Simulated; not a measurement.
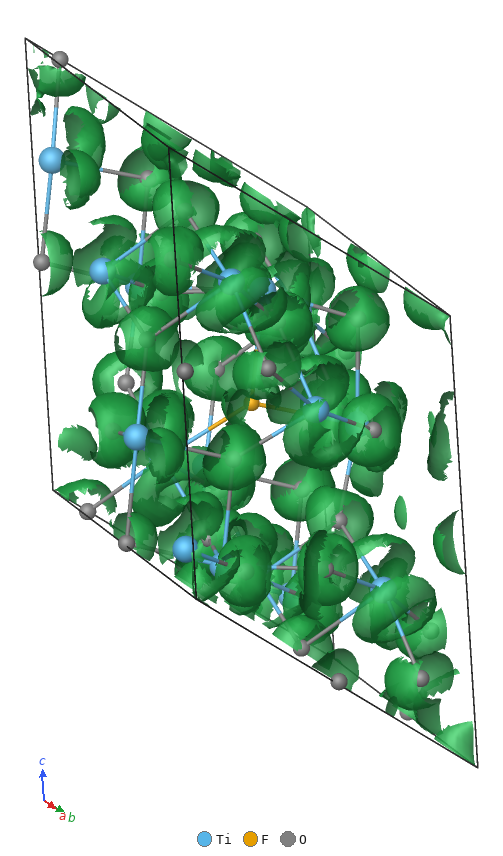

The picture shows: F on an oxygen site in TiO2 (48-site supercell, charge +1 at the neutral defect's positions). Change of density from the neutral defect, for each electron removed, positive where density is lost: green surfaces at +0.003, none at −0.003 1/Å³, in the supercell (defect at the centre) seen slightly off an axis (the regions close to the nuclei are left out). Cores are masked to 1.0 Å (Ti), 0.6 Å (F) and 0.6 Å (O).

Host space group Pbcn; k mesh 2×2×2, Gaussian smearing of 0.05 eV; spin-polarised; the charge is compensated by a uniform background, with no correction for the cell's size. Periodic copies of the defect are only 8.7 Å apart, so its states may overlap. The defect started at one place with small seeded moments; other sites and spin states weren't tried.

Level of theory: DFT PBE, scalar-relativistic, plane waves, PAW.

The plotted fields are those of the smooth pseudo-waves, so they aren't physical inside the PAW spheres.

**Where does the charge come from or go?**

The map is the change of the whole density, so it holds the host's screening as well as the carrier: under 10 % of it stands above the even share that like atoms far from the site hold, and about 10 % lies on the four atoms within 2.3 Å of the site, out of 48.
- Shares are sums over atomic cells sized by the Bader volumes.
- Neither charge state keeps a moment in this calculation; in the one with an odd electron count both spins share partly filled bands, which isn't shown to be the ground state.
- The neutral cell has no gap at its Fermi level: its highest electrons sit in a partly filled band, so moments needn't be whole; PBE's narrow gaps, its spreading of carriers and the small cell can add to this.

Run times: 2.8 min (charged defect), 7.9 s (perfect supercell) and 5.6 min (neutral defect), on 4 threads of AMD EPYC 7R13 Processor (Zen 3), on a shared host.
